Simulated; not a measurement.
# Energy of Pb along a strain of the cell

System: Pb (P6₃/mmc, 2 atoms in the cell).
Method: DFT PBEsol, scalar-relativistic, plane waves, PAW, no spin polarisation.

The 5 runs differ only in the geometry, by a strain of the cell at fixed fractional positions. Against run 3, the strain is εzz = η. The structure derives from an entry of the Crystallography Open Database.

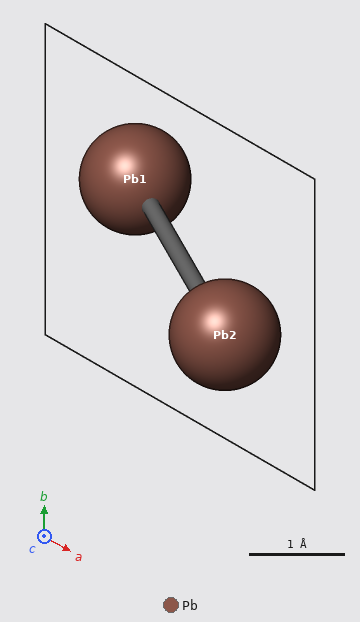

Figure 1. The structure of run 3 (ball-and-stick view of the cell of the calculation, along the c axis; atoms are numbered from 1 in the order of the input).

### Input of run 3
```yaml
crystal:
  lattice:
    - [3.306000656, 0.0, 0.0]
    - [-1.653000328, 2.8630805531, 0.0]
    - [0.0, 0.0, 5.59]
  atoms:
    - { symbol: Pb, position: [0.3333333333, 0.6666666667, 0.25] }
    - { symbol: Pb, position: [0.6666666667, 0.3333333333, 0.75] }
basis:
  ecutwfc: 420
kpoints:
  mp_grid: { grid: [15, 15, 10] }
hamiltonian:
  xc: pbesol
scf:
  occupations: { method: gaussian, width: 0.15 }
output:
  forces: true
  stress: true
  eigenvalues: true
```

Command:
```bash
dft run input.yaml --threads 1 --pin off --max-ram 1228MiB --backend cpu --events-out ev --progress --plain --runs-dir out
```

Lattice vectors (Å) and fractional positions of run 3:
```
   3.306001    0.000000    0.000000
  -1.653000    2.863081    0.000000
   0.000000    0.000000    5.590000
Pb  0.333333  0.666667  0.250000
Pb  0.666667  0.333333  0.750000
```

Run 2 differs from it as follows:
```diff
-    - [0.0, 0.0, 5.59]
+    - [0.0, 0.0, 5.45025]
```

### Results, with one run withheld

| run | strain parameter η (%) | free energy per atom, from the lowest run given (meV) | pressure (GPa) |
| --- | --- | --- | --- |
| 1 | −5.0000 | 115.53 | 12.57 |
| 2 | −2.5000 | ? | ? |
| 3 | 0.0000 | 27.97 | 7.78 |
| 4 | 2.5000 | 8.23 | 5.96 |
| 5 | 5.0000 | 0.00 | 4.46 |

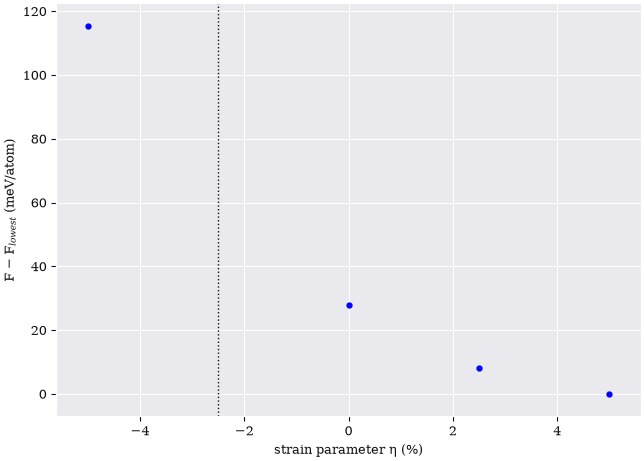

Figure 2. Free energy per atom of the runs given; the dotted line marks run 2.

What should run 2 give?

A quadratic polynomial in the coordinate, fitted to the 4 runs given, misses them by at most 0.99 meV per atom. With x = η − 0.6250, it reads F = 21.975 − 10.045 x + 1.1672 x² (meV per atom). At run 2 it gives 64.76 meV per atom, and the run itself gives 63.10. The fit has its minimum at η = 4.9280 %.

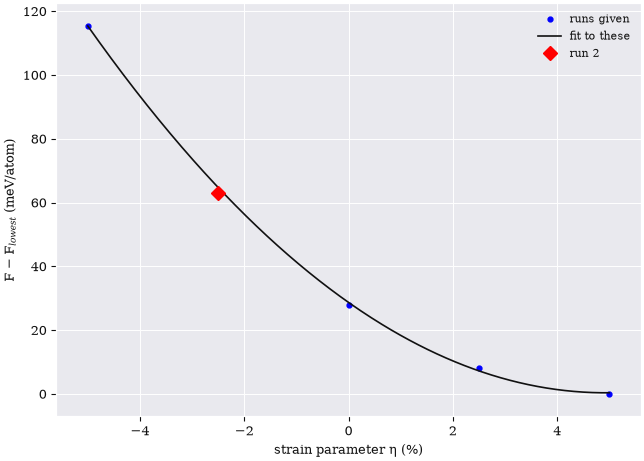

Figure 3. The fit and the withheld run.

### Output, shortened to warnings, some set-up lines, iterations and results (run 2)
```
Basis set: ecut = 420 eV, 1003 PW (Γ), exchange–correlation on 48×48×80 points (8 copies of the dense FFT grid, shifted against one another)
Symmetry: 24 space group operations
k-points: 162 of 2250
Initial density: superposition of atomic densities (neutral atoms: chi_scale 0, normalization atom), corrected by the library's trained network
[...]
SCF iter   1: F=—  HF=-23509.657664 eV  |F-HF|=—  |Δ(HF+E_count)|=         —  Δρ=2.80e-3  dr2=3.37e-3  ethr=1.77e-3  ⟨swp⟩=5.8  Hψ=14005  notcnv=0
SCF iter   2: F=—  HF=-23509.654652 eV  |F-HF|=—  |Δ(HF+E_count)|=   3.01e-3  Δρ=1.70e-3  dr2=1.32e-3  ethr=1.20e-5  ⟨swp⟩=2.9  Hψ=6472  notcnv=0
SCF iter   3: F=—  HF=-23509.654160 eV  |F-HF|=—  |Δ(HF+E_count)|=   4.92e-4  Δρ=5.47e-4  dr2=9.44e-5  ethr=4.71e-6  ⟨swp⟩=2.0  Hψ=5113  notcnv=0
SCF iter   4: F=—  HF=-23509.654167 eV  |F-HF|=—  |Δ(HF+E_count)|=   7.03e-6  Δρ=3.32e-4  dr2=4.62e-5  ethr=3.37e-7  ⟨swp⟩=2.0  Hψ=5131  notcnv=0
SCF iter   5: F=—  HF=-23509.654150 eV  |F-HF|=—  |Δ(HF+E_count)|=   1.74e-5  Δρ=1.60e-4  dr2=1.05e-5  ethr=1.65e-7  ⟨swp⟩=2.0  Hψ=5000  notcnv=0
SCF iter   6: F=—  HF=-23509.654145 eV  |F-HF|=—  |Δ(HF+E_count)|=   4.19e-6  Δρ=4.09e-5  dr2=6.79e-7  ethr=3.77e-8  ⟨swp⟩=2.3  Hψ=4664  notcnv=0
SCF iter   7: F=-23509.654145 eV  HF=-23509.654145 eV  |F-HF|=9.19e-9  |Δ(HF+E_count)|=   2.95e-7  Δρ=5.59e-6  dr2=1.16e-8  ethr=3.57e-10  ⟨swp⟩=5.5  Hψ=14786  notcnv=0
SCF 1 converged in 7 iterations: F = -23509.654145 eV  dr2 = 1.16e-8
SCF converged after 7 iterations
Free energy (F): -23509.654145 eV
Harris-Foulkes:  -23509.654145 eV  (|F-HF|=9.19e-9)
Internal energy: -23509.643778 eV  (E = F + TS)
E sigma→0 (E₀):  -23509.648962 eV
Entropy (-TS):   -0.010367 eV (-5.184 meV/atom)
Fermi energy:    13.352928 eV
--- Per-component energies (eV) ---
  E_band       = -9.578663
  E_kinetic    = 584.035487
  E_local      = -1815.538391  (includes V_loc(G=0)·N_el)
  E_nonlocal   = 703.548608
  E_hartree    = 729.724215
  E_xc         = -440.741519
  E_vxc        = -269.112689  (∫ρ·V_xc dr)
  E_paw        = -20512.004603  (= ΣΔE_a)
  E_vpaw       = -671.964906  (= ΣTr[D̂ρ^β])
  E_aug_tail   = 0.000101  (compensation charges beyond the density's cutoff)
  E_ewald      = -2758.791909
  E_core_change = 0.124233  (= ΣΔE_core)
  E_smearing   = -0.010367  (= −TS)
  E_closure    = 0.000000  (closes the sum)
  Σ components = -23509.654145   (vs F -23509.654145, Δ=0.00e0)
--- Forces (eV/Å), atoms counted from 1 ---
  atom   1  Pb    -0.00000000    -0.00000000     0.00000000
  atom   2  Pb     0.00000000     0.00000000     0.00000000
  max |Σ_I F_I| component: 1.85e-17 eV/Å
--- Stress (GPa, compression-positive) ---
        9.690687       0.000000       0.000000
        0.000000       9.690687       0.000000
        0.000000       0.000000      10.605611
  P = ⅓ Tr σ = 9.9957 GPa (99.957 kbar)
```

Notes: Spin–orbit coupling is left out, which matters for Pb.

Cost: 5 timed runs behind this (PBEsol single point; inputs of 2 atoms) needed 8.5 to 8.8 s of wall time each (median 8.6 s), on one thread (processor not recorded). The program was a development build.
